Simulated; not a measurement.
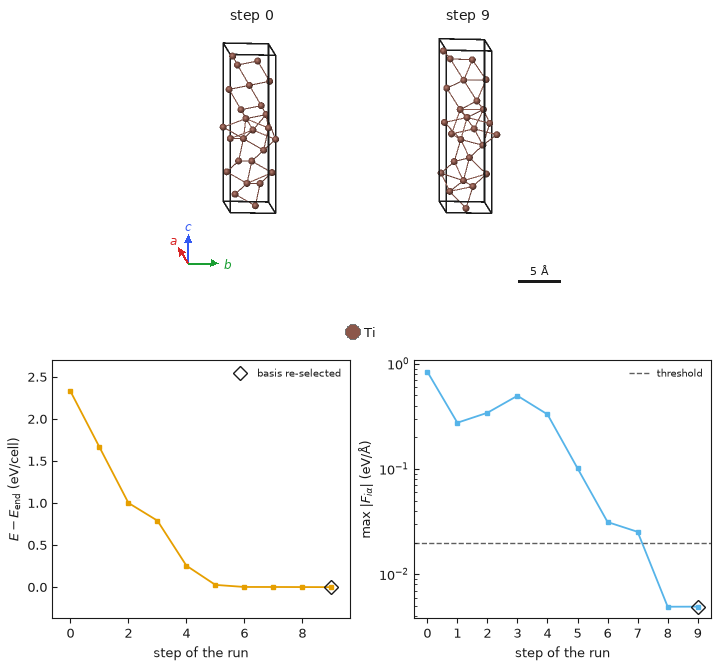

First and last geometry of a relaxation of an interface cell of composition Ti, with the history of the run. Style: ball-and-stick. Shown: the cell of the calculation, from a free direction.

Case: symmetric tilt boundary Sigma 5 (3 1 0), mirror between planes, shift [0, 0.5].

All numbers below come from DFT PBE, scalar-relativistic, plane waves, PAW. Set-up: plane-wave cutoff 420 eV; k-point mesh 12 × 12 × 2; occupations gaussian; smearing width 0.1 eV; no spin polarisation; cell relaxed at fixed a, b, alpha, beta, gamma; force threshold 0.02 eV/Å; at most 60 steps.

Question: Read the history and describe the run.

Answer: It converged. After 8 accepted moves (9 points after the start) the energy has fallen by 2.330 eV per cell of the calculation. The largest force component goes from 0.84 to 0.0049 eV/Å. Pressure: −0.83 GPa at the start and −2.87 GPa at the end. At 1 point the geometry stayed and the basis and grid were re-selected for the new cell (energy shift of 0.8 meV per cell of the calculation at most each time). The largest moves relative to the cell, 0.71 Å, are those of Ti atoms. Cell: a unchanged at 3.256 Å, b unchanged at 5.399 Å, c 20.890 → 21.451 Å (+2.7 %). Volume +2.7 %. Near-neighbour distances that change, for instance: Ti–Ti 3.679 → 3.080 Å, Ti–Ti 3.256 → 2.770 Å, Ti–Ti 3.256 → 2.866 Å, Ti–Ti 3.256 → 2.890 Å. Cost: 9.2 min on 4 threads of AMD EPYC 9R45 96-Core Processor (Zen 5), with other jobs on the host, peak memory 5.1 GiB.

| step | E − E(0), meV/atom | largest force component, eV/Å | pressure, GPa | volume, Å³/atom | note |
| --- | --- | --- | --- | --- | --- |
| 0 | 0.00 | 0.8407 | -0.83 | 17.503 |  |
| 1 | -33.20 | 0.2750 | 0.42 | 17.262 |  |
| 2 | -66.42 | 0.3419 | 1.14 | 17.205 |  |
| 3 | -76.96 | 0.4960 | -0.36 | 17.524 |  |
| 4 | -103.73 | 0.3300 | -1.18 | 17.653 |  |
| 5 | -115.15 | 0.1015 | -2.41 | 17.896 |  |
| 6 | -116.39 | 0.0313 | -2.94 | 17.985 |  |
| 7 | -116.40 | 0.0253 | -2.89 | 17.978 |  |
| 8 | -116.45 | 0.0049 | -2.87 | 17.973 |  |
| 9 | -116.49 | 0.0049 | -2.87 | 17.973 | same geometry, new basis |
